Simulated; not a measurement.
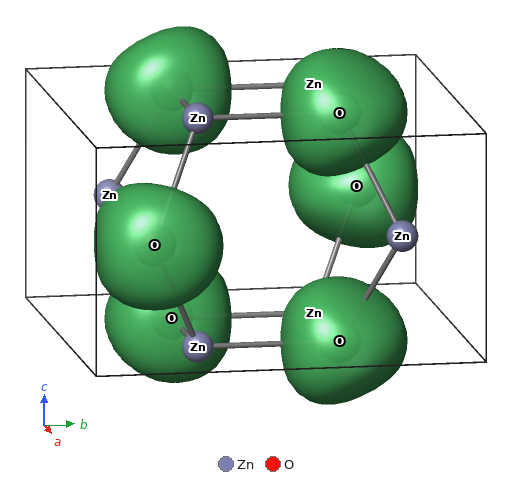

ZnO. Isosurface of the electron localisation function at 0.6 (green), seen slightly off an axis. Core shells and regions of very low density are left out. Sticks mark near contacts.

Space group P4₂/mnm; a structure from a database of computed crystals, not necessarily the ambient phase; started from the database structure prototype, which need not be the ambient phase.

Theory: DFT, PBEsol, plane waves, PAW.

Core electrons are frozen (PAW), and the valence fields are smoothed inside the atomic spheres.

> What do the ELF domains correspond to?

The surface consists of four regions wrapped around O (the valence shell of each), counted in one cell of 8 atoms. Regions shared between cells count once. Along the contacts the grid gives the following. Zn–O (1.94 Å): the ELF peaks at about 0.85 in the valence shell of O, 0.6 Å from its nucleus, and is about 0.25 at the midpoint (no localised pair shows between them). Zn–O (2.01 Å): the ELF peaks at about 0.85 in the valence shell of O, 0.6 Å from its nucleus, and is about 0.25 at the midpoint; no shared electron pair shows on this line.

> Does the calculation give a band gap?

It is gapped, with a Kohn–Sham gap of 0.71 eV on the k-point mesh (the band edges may lie off the mesh, which would make the gap smaller).

Time and hardware: the PBEsol relaxation behind this (8 atoms in its input) needed 6 s (wall time) on 4 threads of Arm Neoverse V2, with a peak memory of 0.47 GiB. Launch command: `dft run input.yaml --threads 4 --pin off --max-ram 4608MiB --backend cpu --events-out ev --progress --plain --runs-dir out`. The host was shared with other jobs. The program was a development build.
